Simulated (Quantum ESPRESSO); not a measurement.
## Pb: density-of-states run (part 2 of 2)

Continued. System: Pb (Fm-3m, 1 atom in the cell). Method: Kohn-Sham DFT of a periodic cell, AM05, spin-orbit coupling, PSlibrary FR PAW PBE, no spin polarisation (Quantum ESPRESSO 7.5); cutoff 625.86 eV, 9×9×9 k-mesh, cold smearing of 0.2 eV. The structure derives from an entry of the Crystallography Open Database.

Geometry of the input (Å; fractional positions):
```
-2.4750  0.0000  2.4750
0.0000  2.4750  2.4750
-2.4750  2.4750  0.0000
Pb 0.0000  0.0000  0.0000
```

**Log, continued**
```
    -7.2565  -7.2565  -7.2304  -7.2304  -4.7293  -4.7293  -4.6625  -4.6625
    -4.5878  -4.5878   0.6932   0.6932  13.2690  13.2690  15.3621  15.3621
    16.2386  16.2386  19.0696  19.0696  19.5237  19.5237  26.9505  26.9505
    28.0183  28.0191

          k =-0.1111 0.5556-0.1111 (  1073 PWs)   bands (ev):

    -7.2504  -7.2504  -7.2149  -7.2149  -4.7252  -4.7252  -4.6613  -4.6613
    -4.5459  -4.5459   1.5405   1.5405  11.4238  11.4238  14.1434  14.1434
    15.3519  15.3519  18.5336  18.5336  19.9655  19.9655  26.5465  26.5466
    27.2605  27.2605

          k =-0.2222 0.6667-0.2222 (  1080 PWs)   bands (ev):

    -7.2430  -7.2430  -7.2010  -7.2010  -4.7234  -4.7234  -4.6448  -4.6448
    -4.5250  -4.5250   2.7300   2.7300   9.1490   9.1490  12.9889  12.9889
    14.8989  14.8989  18.2295  18.2295  22.2844  22.2844  25.4876  25.4876
    26.0626  26.0626

          k = 0.6667-0.2222 0.6667 (  1085 PWs)   bands (ev):

    -7.2387  -7.2387  -7.1935  -7.1935  -4.7192  -4.7192  -4.6246  -4.6246
    -4.5362  -4.5362   3.6690   3.6690   7.7552   7.7552  12.0890  12.0890
    15.1507  15.1507  18.3929  18.3929  24.3931  24.3931  25.2075  25.2075
    25.4597  25.4597

          k = 0.5556-0.1111 0.5556 (  1079 PWs)   bands (ev):

    -7.2398  -7.2398  -7.1966  -7.1966  -4.7088  -4.7088  -4.6252  -4.6252
    -4.5619  -4.5619   3.0972   3.0972   8.6223   8.6223  11.7121  11.7121
    15.9559  15.9559  18.9853  18.9853  23.9833  23.9833  24.7218  24.7218
    26.6724  26.6724

          k = 0.4444 0.0000 0.4444 (  1073 PWs)   bands (ev):

    -7.2466  -7.2466  -7.2092  -7.2092  -4.6984  -4.6984  -4.6618  -4.6618
    -4.5725  -4.5725   1.8916   1.8916  10.4219  10.4219  12.3941  12.3941
    17.0960  17.0960  20.0084  20.0084  23.2936  23.2936  24.2709  24.2709
    24.7806  24.7807

          k = 0.0000 0.6667 0.0000 (  1078 PWs)   bands (ev):

    -7.2487  -7.2487  -7.2059  -7.2059  -4.7291  -4.7291  -4.6649  -4.6649
    -4.4965  -4.4965   2.2227   2.2227  10.7639  10.7639  13.5429  13.5429
    14.7388  14.7388  17.4748  17.4748  18.2663  18.2663  28.8580  28.8580
    29.8883  30.2702

          k =-0.1111 0.7778-0.1111 (  1067 PWs)   bands (ev):

    -7.2426  -7.2426  -7.1978  -7.1978  -4.7256  -4.7256  -4.6602  -4.6602
    -4.4710  -4.4710   3.2524   3.2524   9.3349   9.3349  12.3811  12.3811
    13.9826  13.9826  17.3952  17.3952  19.2358  19.2358  28.2991  28.2991
    28.8735  28.8735

          k = 0.7778-0.1111 0.7778 (  1086 PWs)   bands (ev):

    -7.2339  -7.2339  -7.1933  -7.1933  -4.7128  -4.7128  -4.6476  -4.6476
    -4.4897  -4.4897   4.1844   4.1844   8.4542   8.4542  10.6768  10.6768
    14.0640  14.0640  17.5812  17.5812  21.8525  21.8525  27.3590  27.3590
    27.8481  27.8481

          k = 0.6667-0.0000 0.6667 (  1073 PWs)   bands (ev):

    -7.2317  -7.2317  -7.1925  -7.1925  -4.7029  -4.7029  -4.6247  -4.6247
    -4.5402  -4.5402   4.0383   4.0383   8.8238   8.8238   9.8604   9.8604
    14.8004  14.8004  18.0922  18.0922  25.0156  25.0156  26.4190  26.4191
    27.0514  27.0516

          k = 0.0000 0.8889 0.0000 (  1082 PWs)   bands (ev):

    -7.2447  -7.2447  -7.1935  -7.1935  -4.7305  -4.7305  -4.6645  -4.6645
    -4.4308  -4.4308   4.0386   4.0386   8.2347   8.2347  12.6550  12.6550
    13.9394  13.9394  16.6030  16.6030  17.8719  17.8719  30.4888  30.4888
    30.5217  30.5218

          k = 0.8889 0.0000 0.8889 (  1078 PWs)   bands (ev):

    -7.2399  -7.2399  -7.1924  -7.1924  -4.7237  -4.7237  -4.6619  -4.6619
    -4.4389  -4.4389   4.5118   4.5118   7.8636   7.8636  11.7758  11.7758
    13.5520  13.5520  17.0528  17.0528  19.0009  19.0009  29.7515  29.7515
    29.9021  29.9021

          k =-0.2222 0.4444 0.0000 (  1071 PWs)   bands (ev):

    -7.2538  -7.2538  -7.2240  -7.2240  -4.7165  -4.7165  -4.6688  -4.6688
    -4.5818  -4.5818   1.0022   1.0022  12.0576  12.0576  14.2083  14.2083
    16.8753  16.8753  20.4464  20.4464  20.8680  20.8680  24.1405  24.1405
    26.0016  26.0017

          k =-0.3333 0.5556-0.1111 (  1076 PWs)   bands (ev):

    -7.2462  -7.2462  -7.2068  -7.2068  -4.7164  -4.7164  -4.6495  -4.6495
    -4.5547  -4.5547   2.1094   2.1094   9.8437   9.8437  13.1327  13.1327
    15.8226  15.8226  20.0439  20.0439  22.2488  22.2488  23.5637  23.5637
    25.9209  25.9209

          k = 0.5556-0.3333 0.7778 (  1075 PWs)   bands (ev):

    -7.2418  -7.2418  -7.1954  -7.1954  -4.7236  -4.7236  -4.6245  -4.6245
    -4.5427  -4.5427   3.2997   3.2997   7.8627   7.8627  12.8605  12.8605
    15.0762  15.0762  19.8373  19.8373  22.1199  22.1199  25.5894  25.5894
    26.1781  26.1781

          k =-0.2222 0.6667 0.0000 (  1069 PWs)   bands (ev):

    -7.2431  -7.2431  -7.2042  -7.2042  -4.7228  -4.7228  -4.6536  -4.6536
    -4.5160  -4.5160   2.4890   2.4890  10.2452  10.2452  12.7079  12.7079
    14.1922  14.1922  19.0250  19.0250  19.9851  19.9851  25.4750  25.4750
    29.3001  29.3002

          k = 0.6667-0.2222 0.8889 (  1075 PWs)   bands (ev):

    -7.2338  -7.2338  -7.1967  -7.1967  -4.7182  -4.7182  -4.6332  -4.6332
    -4.5169  -4.5169   3.6184   3.6184   8.8441   8.8441  11.4959  11.4959
    13.4326  13.4326  19.3455  19.3455  22.1209  22.1209  24.4109  24.4109
    28.7261  28.7261

          k = 0.5556-0.1111 0.7778 (  1085 PWs)   bands (ev):

    -7.2299  -7.2299  -7.1942  -7.1942  -4.7129  -4.7129  -4.6102  -4.6102
    -4.5447  -4.5447   4.0535   4.0535   8.3950   8.3950  10.7358  10.7358
    13.6471  13.6471  19.7275  19.7275  23.5140  23.5140  25.2972  25.2972
    26.0058  26.0058

          k = 0.4444 0.0000 0.6667 (  1081 PWs)   bands (ev):

    -7.2351  -7.2351  -7.1981  -7.1981  -4.7104  -4.7104  -4.6185  -4.6185
    -4.5591  -4.5591   3.2001   3.2001   9.3047   9.3047  11.0298  11.0298
    14.5520  14.5520  20.3100  20.3100  23.0500  23.0500  23.5395  23.5395
    27.7937  27.7937

          k = 0.7778-0.1111 1.0000 (  1080 PWs)   bands (ev):

    -7.2363  -7.2363  -7.1944  -7.1944  -4.7214  -4.7214  -4.6545  -4.6545
    -4.4628  -4.4628   4.1584   4.1584   8.4507   8.4507  11.7724  11.7724
    12.7703  12.7703  18.3896  18.3896  19.5322  19.5322  27.2991  27.2991
    29.4992  29.4992

          k = 0.6667-0.0000 0.8889 (  1082 PWs)   bands (ev):

    -7.2278  -7.2278  -7.1945  -7.1945  -4.7143  -4.7143  -4.6354  -4.6354
    -4.4964  -4.4964   4.5187   4.5187   8.5292   8.5292  10.3752  10.3752
    12.7270  12.7270  19.1114  19.1114  21.9308  21.9308  26.1899  26.1899
    26.7285  26.7285

          k = 0.5556-0.1111 1.0000 (  1083 PWs)   bands (ev):

    -7.2225  -7.2225  -7.1973  -7.1973  -4.7170  -4.7170  -4.6096  -4.6096
    -4.5284  -4.5284   4.3956   4.3956   8.9105   8.9105  10.3754  10.3754
    12.0265  12.0265  21.2886  21.2886  22.7171  22.7171  23.6565  23.6565
    25.7161  25.7161

     the Fermi energy is    10.9166 ev

!    total energy              =    -856.49985284 Ry
     total all-electron energy =    -41835.770117 Ry
     estimated scf accuracy    <          2.4E-11 Ry
     smearing contrib. (-TS)   =       0.00033658 Ry
     internal energy E=F+TS    =    -856.50018942 Ry

     The total energy is F=E-TS. E is the sum of the following terms:
     one-electron contribution =     -27.96736030 Ry
     hartree contribution      =      26.35238448 Ry
     xc contribution           =     -43.41985583 Ry
     ewald contribution        =     -96.06712003 Ry
     one-center paw contrib.   =    -715.39823773 Ry

     convergence has been achieved in  11 iterations

     Forces acting on atoms (cartesian axes, Ry/au):

     atom    1 type  1   force =     0.00000000    0.00000000    0.00000000

     Total force =     0.000000     Total SCF correction =     0.000000

     Computing stress (Cartesian axis) and pressure

          total   stress  (Ry/bohr**3)                   (kbar)     P=       -2.35
  -0.00001600   0.00000000   0.00000000           -2.35        0.00        0.00
   0.00000000  -0.00001600   0.00000000            0.00       -2.35        0.00
   0.00000000   0.00000000  -0.00001600            0.00        0.00       -2.35

=------------------------------------------------------------------------------=
   JOB DONE.
=------------------------------------------------------------------------------=
```

**File nscf.out**
```
This program is part of the open-source Quantum ESPRESSO suite
     for quantum simulation of materials; please cite
         "P. Giannozzi et al., J. Phys.:Condens. Matter 21 395502 (2009);
         "P. Giannozzi et al., J. Phys.:Condens. Matter 29 465901 (2017);
         "P. Giannozzi et al., J. Chem. Phys. 152 154105 (2020);
          URL
     in publications or presentations arising from this work. More details at

     file Pb.upf: wavefunction(s)  6S 5D renormalized

     IMPORTANT: XC functional enforced from input :
     Exchange-correlation= XC-000I-000I-120L-135L-000I-000I
                           (   0   0 120 135   0   0   0)
     Any further DFT definition will be discarded
     Please, verify this is what you really want

     Atomic positions and unit cell read from directory:
     ./tmp/pwscf.save/

     [opt_tetra]  Optimized tetrahedron method is used.

     G-vector sticks info
     --------------------
     sticks:   dense  smooth     PW     G-vecs:    dense   smooth      PW
     Sum         955     559    169                19795     8609    1471

     Using Slab Decomposition

     bravais-lattice index     =            2
     lattice parameter (alat)  =       9.3542  a.u.
     unit-cell volume          =     204.6269 (a.u.)^3
     number of atoms/cell      =            1
     number of atomic types    =            1
     number of electrons       =        14.00
     number of Kohn-Sham states=           26
     kinetic-energy cutoff     =      46.0000  Ry
     charge density cutoff     =     320.0000  Ry
     Exchange-correlation= XC-000I-000I-120L-135L-000I-000I
                           (   0   0 120 135   0   0   0)
     Non magnetic calculation with spin-orbit

     celldm(1)=   9.354220  celldm(2)=   0.000000  celldm(3)=   0.000000
     celldm(4)=   0.000000  celldm(5)=   0.000000  celldm(6)=   0.000000

     crystal axes: (cart. coord. in units of alat)
               a(1) = (  -0.500000   0.000000   0.500000 )
               a(2) = (   0.000000   0.500000   0.500000 )
               a(3) = (  -0.500000   0.500000   0.000000 )

     reciprocal axes: (cart. coord. in units 2 pi/alat)
               b(1) = ( -1.000000 -1.000000  1.000000 )
               b(2) = (  1.000000  1.000000  1.000000 )
               b(3) = ( -1.000000  1.000000 -1.000000 )

     PseudoPot. # 1 for Pb read from file:
     Pb.upf
     Pseudo is Projector augmented-wave + core cor, Zval = 14.0
     Generated using "atomic" code by A. Dal Corso  v.5.0.2 svn rev. 9415
     Shape of augmentation charge: PSQ
     Using radial grid of 1281 points, 10 beta functions with:
                l(1) =   0
                l(2) =   0
                l(3) =   1
                l(4) =   1
                l(5) =   1
                l(6) =   1
                l(7) =   2
                l(8) =   2
                l(9) =   2
               l(10) =   2
     Q(r) pseudized with 0 coefficients

     atomic species   valence    mass     pseudopotential
     Pb               14.00   207.20000     Pb( 1.00)

     48 Sym. Ops., with inversion, found

   Cartesian axes

     site n.     atom                  positions (alat units)
         1        Pb     tau(   1) = (   0.0000000   0.0000000   0.0000000  )

     number of k points=   104 (tetrahedron method)

     Number of k-points >= 100: set verbosity='high' to print them.

     Dense  grid:    19795 G-vectors     FFT dimensions: (  40,  40,  40)

     Smooth grid:     8609 G-vectors     FFT dimensions: (  30,  30,  30)

     WARNING: libxc functional with ID  120 depends
      on external parameters: check the user_guide of
      QE if you need to modify them or to check their
      default values.

     WARNING: libxc functional with ID  135 depends
      on external parameters: check the user_guide of
      QE if you need to modify them or to check their
      default values.

     The potential is recalculated from file :
     ./tmp/pwscf.save/charge-density

     Starting wfcs are   18 randomized atomic wfcs +    8 random wfcs

     Band Structure Calculation
     Davidson diagonalization with overlap
     c_bands:  2 eigenvalues not converged

     ethr =  7.14E-11,  avg # of iterations = 45.6

     End of band structure calculation

     Number of k-points >= 100: set verbosity='high' to print the bands.

     the Fermi energy is    11.0441 ev
     (compare with:    10.9166 eV, computed in scf)

=------------------------------------------------------------------------------=
   JOB DONE.
=------------------------------------------------------------------------------=
```

**File dos.out**
```
This program is part of the open-source Quantum ESPRESSO suite
     for quantum simulation of materials; please cite
         "P. Giannozzi et al., J. Phys.:Condens. Matter 21 395502 (2009);
         "P. Giannozzi et al., J. Phys.:Condens. Matter 29 465901 (2017);
         "P. Giannozzi et al., J. Chem. Phys. 152 154105 (2020);
          URL
     in publications or presentations arising from this work. More details at

     ./tmp/pwscf.save/

     WARNING: libxc functional with ID  120 depends
      on external parameters: check the user_guide of
      QE if you need to modify them or to check their
      default values.

     WARNING: libxc functional with ID  135 depends
      on external parameters: check the user_guide of
      QE if you need to modify them or to check their
      default values.
     file Pb.upf: wavefunction(s)  6S 5D renormalized

     IMPORTANT: XC functional enforced from input :
     Exchange-correlation= XC-000I-000I-120L-135L-000I-000I
                           (   0   0 120 135   0   0   0)
     Any further DFT definition will be discarded
     Please, verify this is what you really want

     G-vector sticks info
     --------------------
     sticks:   dense  smooth     PW     G-vecs:    dense   smooth      PW
     Sum         955     559    169                19795     8609    1471

     Using Slab Decomposition

     Optimized tetrahedron method used

     [opt_tetra]  Optimized tetrahedron method is used.

=------------------------------------------------------------------------------=
   JOB DONE.
=------------------------------------------------------------------------------=
```

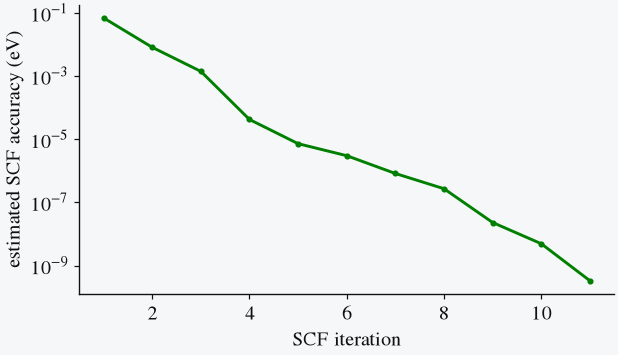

**Figure 1.** Convergence of the self-consistent field: estimated SCF accuracy against the iteration. The field takes 11 iterations in all.

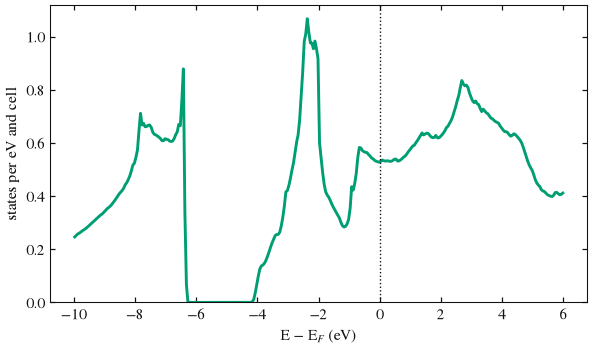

**Figure 2.** Density of states from the levels on the mesh of the run, whose fine structure reflects that mesh, with energies from the Fermi level of the run. At the top of the window the curve may fall because the computed bands end.

Timing: the Quantum ESPRESSO run behind this took 88 s of wall time on one thread of Intel Xeon 6985P-C (Granite Rapids). The host was shared with other jobs, which can slow a run.
